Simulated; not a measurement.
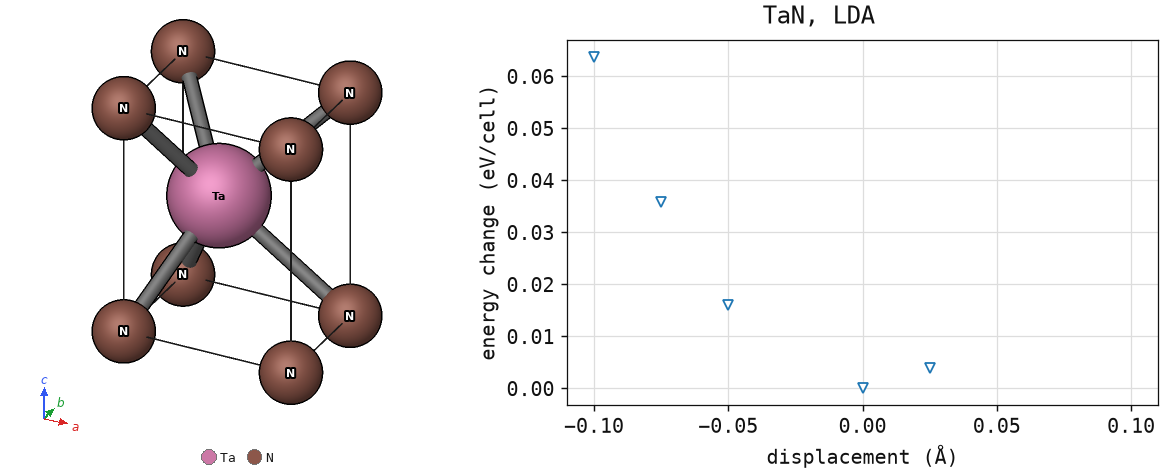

The figure shows the energy change against displacement for TaN, space group P-6m2 (No. 187). The cell is drawn beside the plot.

The given structure:
```xyz
2
Lattice="2.9380 0.0000 0.0000 -1.4690 2.5444 0.0000 0.0000 0.0000 2.8830" Properties=species:S:1:pos:R:3 pbc="T T T"
Ta    0.0000    1.6963    1.4415
N     0.0000    0.0000    0.0000
```

Calculation: all atoms of one element of a crystal moved along a line, all else fixed, by plane-wave density functional theory with PAW datasets, free energies less that of the undisturbed cell; scalar-relativistic. Level: LDA, no spin polarisation.

```csv
setting,value
wave cutoff,650 eV
k mesh,18×18×16
occupations,Gaussian
smearing width,0.15 eV
k shift,"(0, 0, 0) (mesh steps)"
start,as given
moved element,Ta
direction,"(0, -0.762, -0.6476) (Cartesian unit vector)"
```

The points at displacement 0.075 Å and 0.100 Å are left out of the plot. What values does the calculation give there?

```
displacement (Å)  energy change (eV/cell)
           0.075                   0.0368
           0.100                   0.0659
```

Note: reference crystal is not relaxed.

Run times: 7 of the runs behind this (LDA single point; inputs of 2 atoms) needed 44 s to 3 min of wall time each (median 2.2 min), on one thread of Intel Xeon at 2.5 GHz (Skylake/Cascade Lake). Launch command: `dft run input.yaml --threads 1 --pin off --max-ram 2560MiB --backend cpu --events-out ev --progress --plain --runs-dir out`. The hosts were shared, and the program was a development build.
